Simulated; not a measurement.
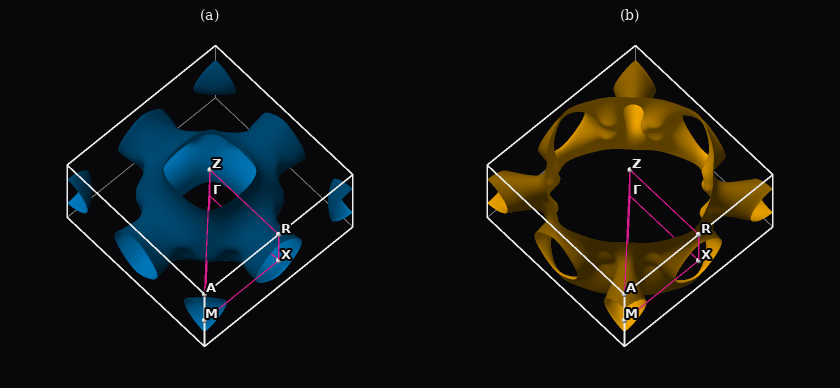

A computed Fermi surface in the first Brillouin zone. Each panel holds one band. The brighter face of a sheet looks towards empty states.

Q: Which lattice has this zone with these labels?

A: Primitive tetragonal.

Q: What do the sheets look like?

A: Panel (a): one hole pocket centred at M (1.5 % of the zone) and an open network that joins neighbouring zones in all directions (the band is filled at A and R and empty at Γ, Z, M and X).
Panel (b): a multiply connected open sheet, with filled and empty regions both running through the repeated zones in all directions (the band is filled at A and R and empty at Γ, Z, M and X).
A pocket cut by a face of the zone is counted once with the part on the opposite face.

The surface was computed for ZrAg (P4/nmm); other compounds with the same structure and electron count can look alike.

These are results of DFT LDA, scalar-relativistic, plane waves, PAW; levels and slopes on a dense k mesh at the converged density, not measurements. No spin polarisation. Mesh 30×30×16, interpolated with the band slopes. The geometry was not relaxed (residual pressure −6 GPa, largest force 0.3 eV/Å).

Spin-orbit coupling is left out; with Zr and Ag it can split, shift or remove sheets. Necks and pockets thinner than about two mesh steps aren't resolved, so separate pockets may in truth be joined.

Cost: the run behind this (4 atoms in its input) took 66 s (wall time) on one thread of AMD EPYC 9R45 (Zen 5), with a peak memory of 1.7 GiB. Launch command: `dft run input.yaml --threads 1 --pin off --max-ram 3072MiB --backend cpu --events-out ev --progress --plain --runs-dir out`. The host was shared with other jobs. The program was a development build.
